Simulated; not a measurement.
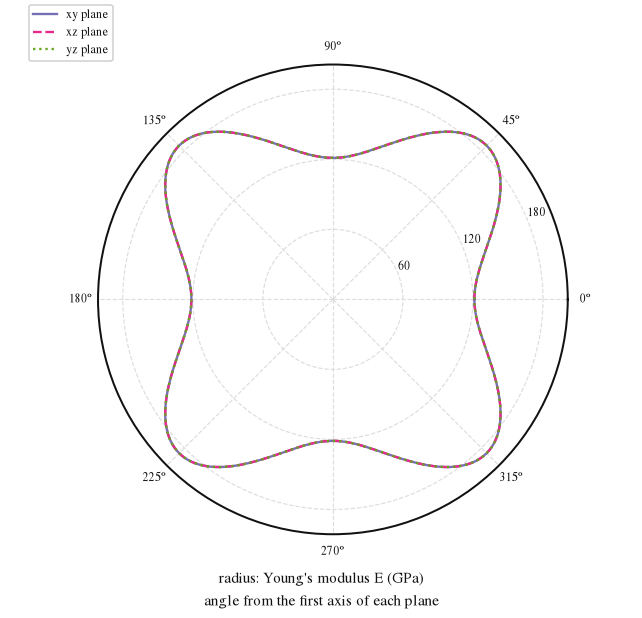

The plot gives the computed Young's modulus as a function of direction in the xy, xz and yz planes.

Calculation: elastic stress-strain coefficients at zero temperature from small strains of the given cell, Voigt order xx yy zz yz xz xy, Cartesian axes of the cell vectors; plane waves with PAW datasets, Γ-centred k mesh. Level: LDA, no spin polarisation.

Question: For which of these solids was it computed?
A. TiAl₂, I4_1/amd (No. 141), 15.1 Å³/atom, ions clamped
B. BP, F-43m (No. 216), 11.3 Å³/atom, ions relaxed
C. Si₇Ge, P-43m (No. 215), 20.0 Å³/atom, ions clamped
D. InSe, C2/m (No. 12), 24.7 Å³/atom, ions relaxed

Answer: C, Si₇Ge: E along x, y, z: 121, 121, 121 GPa. The others give: TiAl₂, E along x, y, z: 179, 179, 198 GPa; InSe, E along x, y, z: 70.3, 55.1, 12.7 GPa; BP, E along x, y, z: 325, 325, 325 GPa.

For BP, limits of the calculation: a crossing between the sampled k points may be missed.

For InSe, limits of the calculation: a crossing between the sampled k points may be missed.

For Si₇Ge, limits of the calculation: a crossing between the sampled k points may be missed.

For TiAl₂, limits of the calculation: metal sensitive to the k mesh.

Cost: 3 of the runs behind this (LDA elastic-constant; inputs of 2 to 12 atoms) took 7.3 s to 7 min of wall time each, on 4 threads of various AMD EPYC, Arm Neoverse and Intel Xeon processors. Launch command: `dft run input.yaml --threads 4 --pin off --max-ram 12288MiB --backend cpu --events-out ev --progress --plain --runs-dir out`. The hosts were shared, and the program was a development build.
